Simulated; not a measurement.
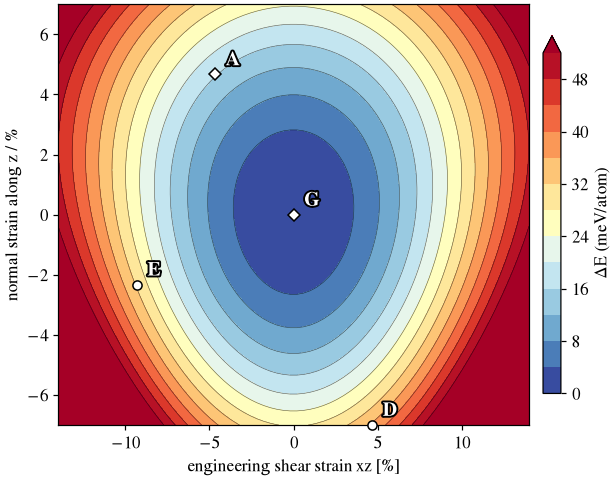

Te (R-3m, No. 166; 1 atom in the cell). 
- The energy is mapped over two homogeneous strains (x along [1 0 0], y along [1 2 0], z along [0 0 1] of the conventional cell).
- Coordinates scanned: (1) engineering shear strain xz; (2) normal strain along z.
- Nothing is relaxed (symmetry fixes all fractional coordinates).
- The grid has 7 × 7 points; 28 points were computed and 21 follow by symmetry.
- Points are written as (first, second).
- All energies are given in meV/atom relative to the lowest grid point.
- Computed with an electronic-structure code, DFT PBEsol, scalar-relativistic, plane waves, PAW. Settings: cutoff 420 eV, k-mesh 15×15×15, gaussian smearing 0.15 eV, no spin polarisation.

In the figure: filled contours, one colour for all values above the top of the scale, lettered points. Between grid points the surface is interpolated.

Q: Is G the lowest point of the computed grid?

A: Yes. G, at (0.0 %, 0.00 %), has the lowest energy of the grid.

Q: What kind of point is each of A, E, G: minimum, saddle, maximum or slope?

A: A: on a slope; E: on a slope; G: minimum. (In these two coordinates alone; a stationary point may lie a little off the grid point.)

The run behind this needed 22 min on one thread of Arm Neoverse N1. Command: `dft run input.yaml --threads 1 --pin off --max-ram 2048MiB --backend cpu --events-out ev --progress --plain --runs-dir out`. The host was shared, and the program was a development build.
